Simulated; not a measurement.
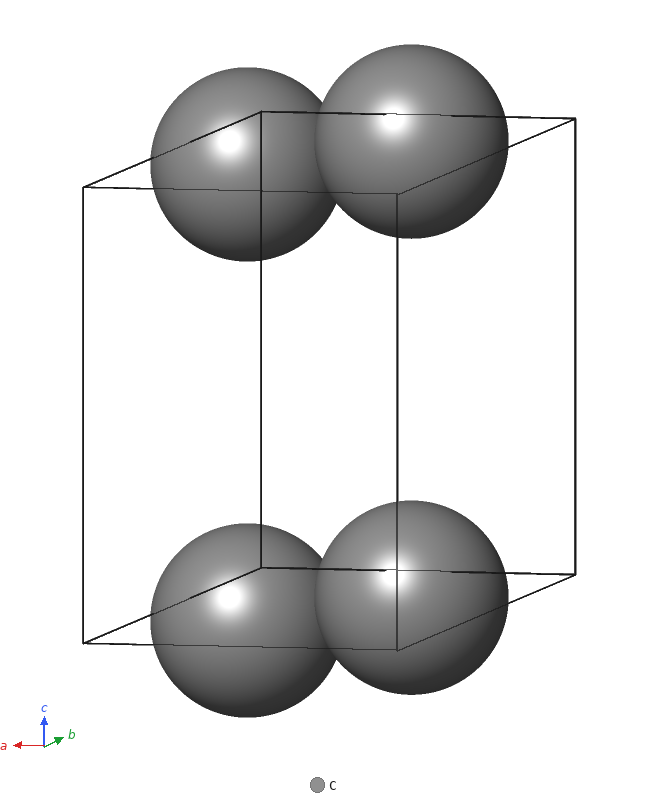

Space-filling representation of a periodic structure, projected from a general direction. The parallelepiped is the conventional unit cell.

C, space group P6/mmm (No. 191), a = 2.46 Å, b = 2.46 Å, c = 3.73 Å, α = 90.00°, β = 90.00°, γ = 120.00°.

Results below were computed with DFT PBE+D3(BJ), scalar-relativistic, plane waves, PAW; the settings were a kinetic-energy cutoff of 420 eV, 24×24×14 k-points, Gaussian smearing of 0.1 eV, no spin polarisation.

Is the electronic structure metallic or gapped?

Answer. No gap: in this calculation bands cross the Fermi level.

Under what pressure is the structure?

Answer. The computed pressure is -0.2 GPa (stretched: it would shrink). The stress isn't hydrostatic: its largest component is 0.9 GPa in size.

The initial geometry was a structure listed in the Materials Project. Later steps of the study changed the cell or its atoms. The program was used for an electronic-structure calculation on it.

Timing: the PBE+D3(BJ) single point behind this (2 atoms in its input) took 3.1 s on one thread of AMD EPYC 7R43 (Zen 3), with a peak memory of 0.41 GiB. The host was shared, so the time is rough. The program was a development build.
